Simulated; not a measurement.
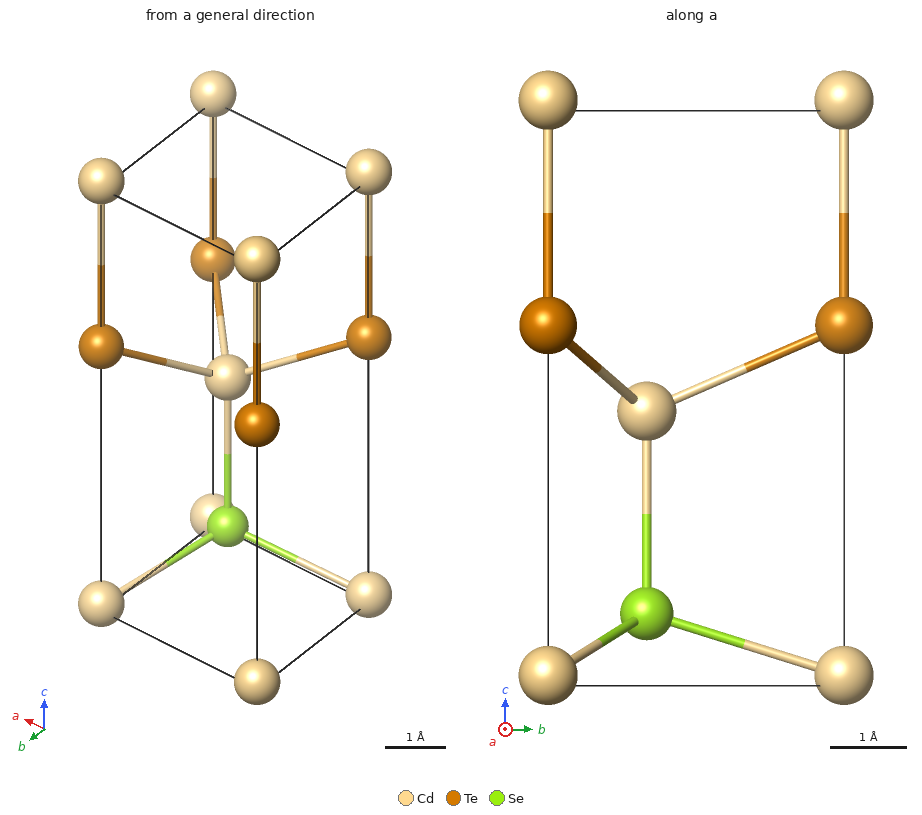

Structure drawing (ball-and-stick), viewed from a general direction and along the a axis. One conventional unit cell is outlined, and atoms on its boundary appear in each equivalent place.

Sticks mark Cd–Se up to 3.40 Å, Cd–Te up to 3.66 Å (cut-off distances).

Question: Read off the composition.

Answer: Cd2TeSe. The cell holds 2 Cd, 1 Te, 1 Se, counting shared atoms by their share.

Question: Lattice type?

Answer: Primitive hexagonal lattice; the crystal system is trigonal.

Question: State the space group and its number.

Answer: P3m1 (No. 156), with Cd on 1c, Cd on 1a, Te on 1a and Se on 1c.

Question: To which atoms is each Se bonded?

Answer: Four Cd in a tetrahedral arrangement at about 2.7 Å.

Question: Does the bonding give isolated units, chains, sheets or a framework?

Answer: The bonds build a three-dimensional framework.

The model was built from a structure listed in the Materials Project. The cell was then strained or its atoms displaced on purpose. It went into a calculation with the program.

The PBEsol single point behind this (4 atoms in its input) took 59 s (wall time) on one thread (processor not recorded). Command: `dft run input.yaml --threads 1 --pin off --max-ram 1331MiB --backend cpu --events-out ev --progress --plain --runs-dir out`. The program was a development build.
